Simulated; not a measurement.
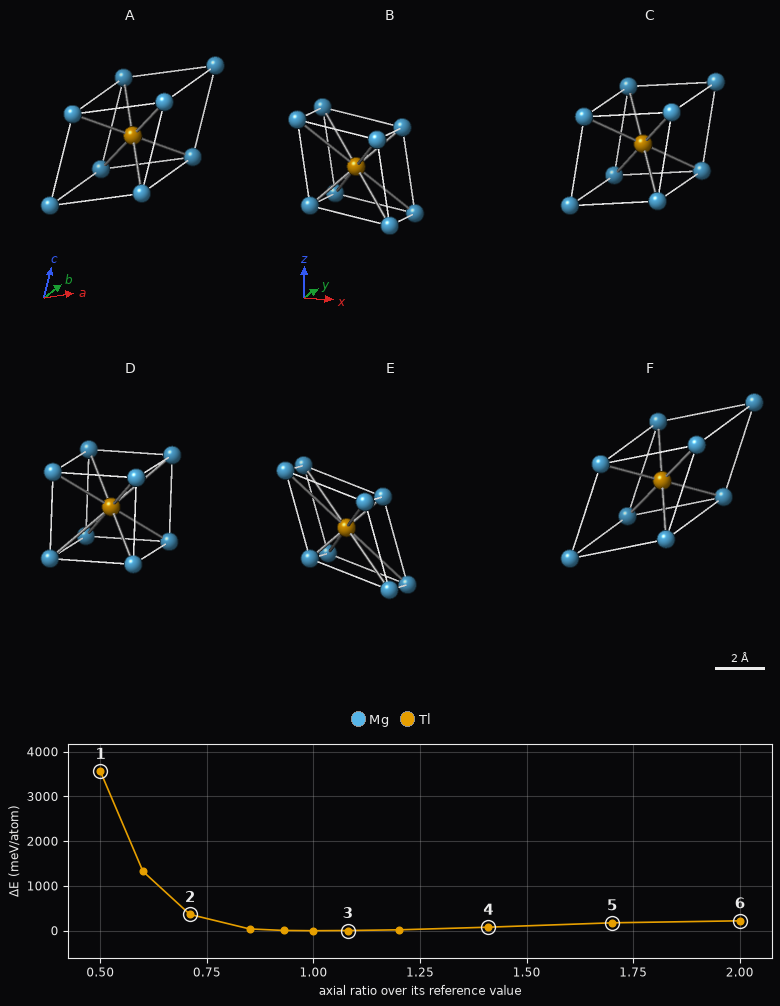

A scan of crystalline MgTl (Pm-3m): the ratio of the cell's length along [111] to its lengths across, counted as 1 for the reference, is changed at fixed volume (a trigonal path), with the atoms kept at their fractional coordinates. x, y and z are the Cartesian axes of the input. The frames are shuffled; the numbered points of the plot belong to them. The picture is a ball-and-stick view of the cell of the calculation, seen slightly off an axis.

Method: DFT PBEsol, scalar-relativistic, plane waves, PAW. (plane-wave cutoff 420 eV; k-point mesh 14 × 14 × 14; occupations gaussian; smearing width 0.15 eV; no spin polarisation). Energies (free energies at the smearing named) are counted from the cell as listed in its source, which wasn't relaxed.

Match the frames to the points.

Answer. Point 1 is frame E (the relative ratio 0.50, 3562 meV/atom); 2 is frame B (the relative ratio 0.71, 364 meV/atom); 3 is frame D (the relative ratio 1.08, 4 meV/atom); 4 is frame C (the relative ratio 1.41, 78 meV/atom); 5 is frame A (the relative ratio 1.70, 176 meV/atom); 6 is frame F (the relative ratio 2.00, 221 meV/atom). The lowest computed point lies at the relative ratio 1.00 (0 meV/atom). At the ends of the scan the energy is 3562 meV/atom (0.50) and 221 meV/atom (2.00). The unrelaxed reference is under a pressure of −0.6 GPa. The distortion takes the space group from Pm-3m to R-3m, except for Fm-3m at 2.00. At the relative ratio 2.00 the cell of the drawing goes a 3.635 → 4.080 Å, b 3.635 → 4.080 Å, c 3.635 → 4.080 Å, α 90.0° → 60.0°, β 90.0° → 60.0°, γ 90.0° → 60.0°.

Time and hardware: 11 of the runs behind this (PBEsol single point; inputs of 2 atoms) needed 4 to 14 s of wall time each (median 11 s), on one thread of Arm Neoverse V1. Launch command: `dft run input.yaml --threads 1 --pin off --max-ram 2560MiB --backend cpu --events-out ev --progress --plain --runs-dir out`. The hosts were shared with other jobs. The program was a development build.
